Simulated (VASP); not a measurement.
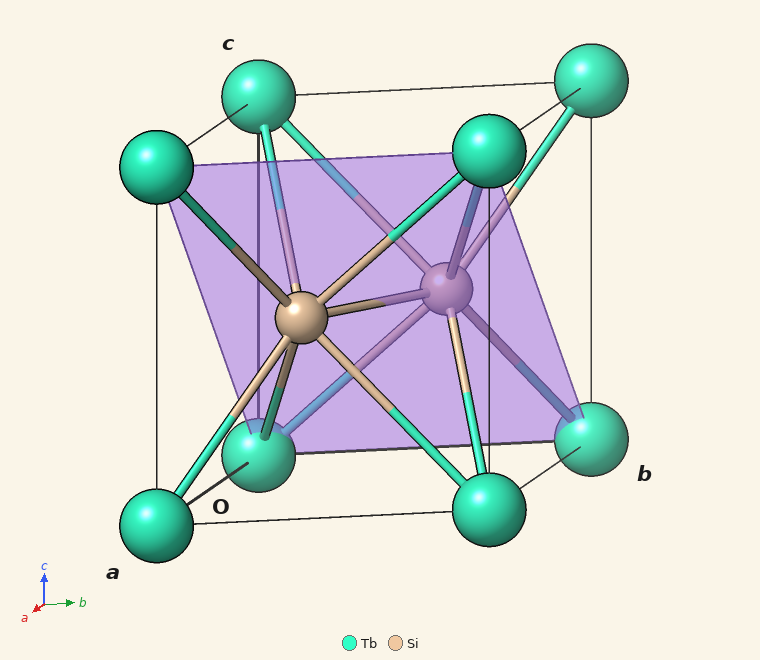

Every member of one family of equally spaced planes, hx + ky + lz = a whole number, that cuts the unit cell is shaded (one member passes through the origin O). Crystal: TbSi₂, an entry of the Crystallography Open Database, as set up for an electronic-structure calculation. The drawing is computed from the coordinates (standard cell, symmetry found to 0.002 Å).

a = 3.847 Å, b = 3.847 Å, c = 4.146 Å, α = 90.00°, β = 90.00°, γ = 120.00°.

> Index the planes.

(1 0 −1), in four indices (1 0 −1 −1); the opposite sign names the same planes. The member next to the origin meets the axes a at 1, b never, c at −1.

> What is the spacing?

d = 2.597 Å.

> Which atoms of the cell lie in these planes (within 0.03 Å)?

The Tb atom.

> The space group is No. 191, P6/mmm. How many reflections hkl are equivalent to this one (itself included), and does it occur?

12 reflections are equivalent in the Laue class 6/mmm. The space group allows the reflection.

Timing: the PBE single point behind this (3 atoms in its input) took 4 min of wall time on one MPI rank of AMD EPYC 9R45 (Zen 5). The command was `mpirun -np 1 vasp_std > vasp.out`. The host was shared, so the time is rough.
